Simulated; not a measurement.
Crystal: TlBiTe₂, the end point of a relaxation at fixed volume with the program, DFT PBE, scalar-relativistic, plane waves, PAW.

Space group R-3m:H (No. 166). a = 4.626 Å, b = 4.626 Å, c = 24.220 Å, α = 90.00°, β = 90.00°, γ = 120.00°
```tsv
atom	site	symmetry	x	y	z
Tl	3a	-3m	0.0000	0.0000	0.0000
Bi	3b	-3m	0.3333	0.6667	0.1667
Te	6c	3m	0.6667	0.3333	0.0938
```

**What does its first Brillouin zone look like, and which path through it is standard?**

It has a rhombohedral lattice (hR; extended symbol hR1). The zone is a truncated octahedron in its combinatorial type: 14 faces (6 with 4 edges, 8 with 6 edges), 36 edges, 24 vertices. Path: Γ–T–H₂ | H₀–L–Γ–S₀ | S₂–F–Γ.

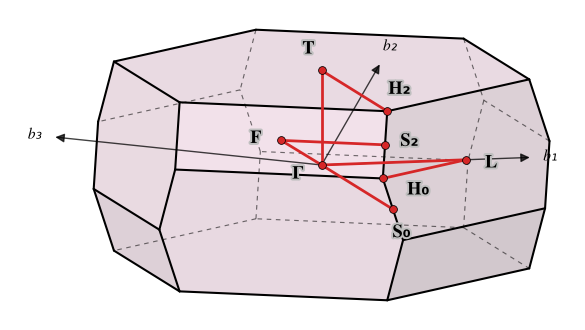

Labels and path follow the convention of Hinuma et al. (2017), as computed by seekpath; the arrows show the directions of the reciprocal primitive vectors b₁, b₂, b₃, in which coordinates are given; lengths include the factor 2π.

```
point     k₁      k₂     k₃  length of k (1/Å)
    Γ      0       0      0              0.000
    T    1/2     1/2    1/2              0.389
    L    1/2       0      0              0.795
    F    1/2       0    1/2              0.826
   S₀  0.342  −0.342      0              0.930
   S₂  0.658       0  0.342              0.930
   H₀    1/2  −0.185  0.185              0.940
   H₂  0.815   0.185    1/2              0.940
```

Cost: the PBE fixed-volume relaxation behind this (4 atoms in its input) needed 2 min (wall time) on one thread of Intel Xeon Platinum 8259CL (Skylake/Cascade Lake). Command: `dft run input.yaml --threads 1 --pin off --max-ram 2560MiB --backend cpu --events-out ev --progress --plain --runs-dir out`. The host was shared with other jobs. The program was a development build.
